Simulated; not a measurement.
Given this structure:

```
Sn O
1.0
     3.23799    0.00000    0.00000
     0.00000    6.82741    0.00000
     0.00000    0.00000    6.82741
Sn O
4 8
Direct
  0.00000 0.00000 0.99954
  0.50000 0.00000 0.49658
  0.00000 0.50000 0.49954
  0.50000 0.50000 0.99658
  0.00000 0.00000 0.30781
  0.50000 0.69339 0.51318
  0.00000 0.00000 0.69460
  0.50000 0.30661 0.51318
  0.00000 0.50000 0.80781
  0.50000 0.19339 0.01318
  0.00000 0.50000 0.19460
  0.50000 0.80661 0.01318
```

Give a crystallographic description of this input.

It has the composition SnO₂. Space group Amm2 (No. 38), lattice base-centred orthorhombic. Cell content 4 Sn, 8 O; Z = 4. The polyhedra are SnO6 octahedra; they share corners and edges. Each Sn atom is coordinated by six O in a distorted octahedral arrangement at 2.07 to 2.11 Å. Each O is bonded to three Sn at 2.07 to 2.11 Å. The bonds build a three-dimensional framework.

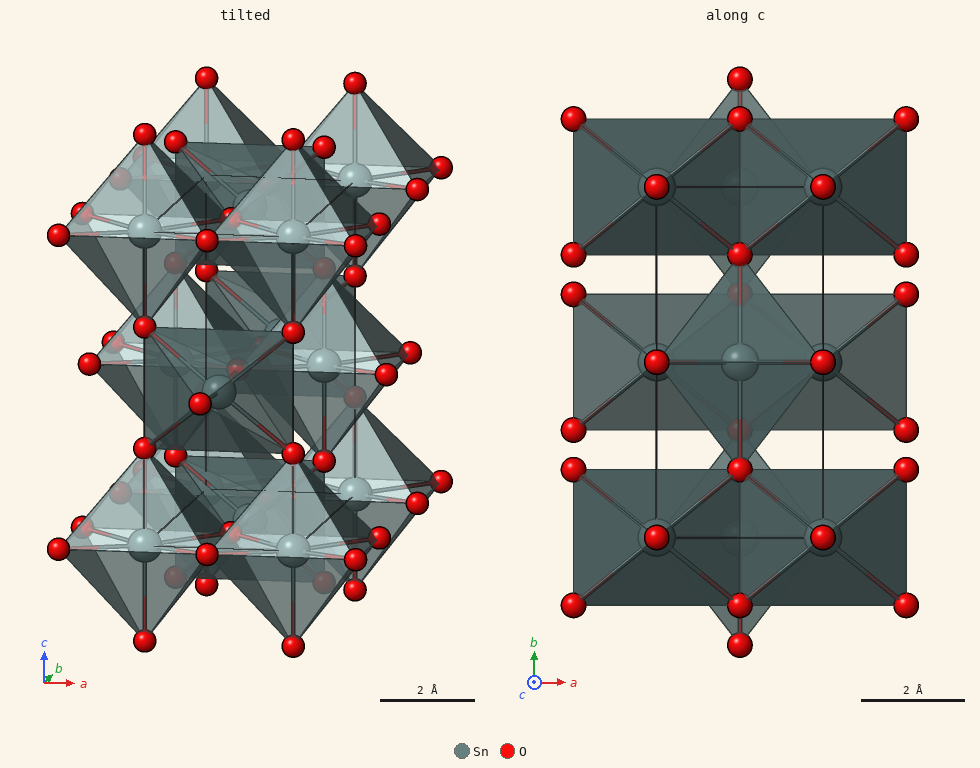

An orthographic polyhedral view of the structure, slightly off an axis and along the c axis. The box is the conventional unit cell; atoms on or close to its faces, edges and corners are drawn wherever they repeat. Some neighbours outside the box are added.

The cell started as a measured structure from the Crystallography Open Database. The cell was then strained or its atoms displaced on purpose. It went into a calculation with the program.

The PBE single point behind this (6 atoms in its input) needed 6.2 s on 2 threads of Arm Neoverse V2, with a peak memory of 0.35 GiB. Command: `dft run input.yaml --threads 2 --pin off --max-ram 5120MiB --backend cpu --events-out ev --progress --plain --runs-dir out`. The host was shared with other jobs. The program was a development build.
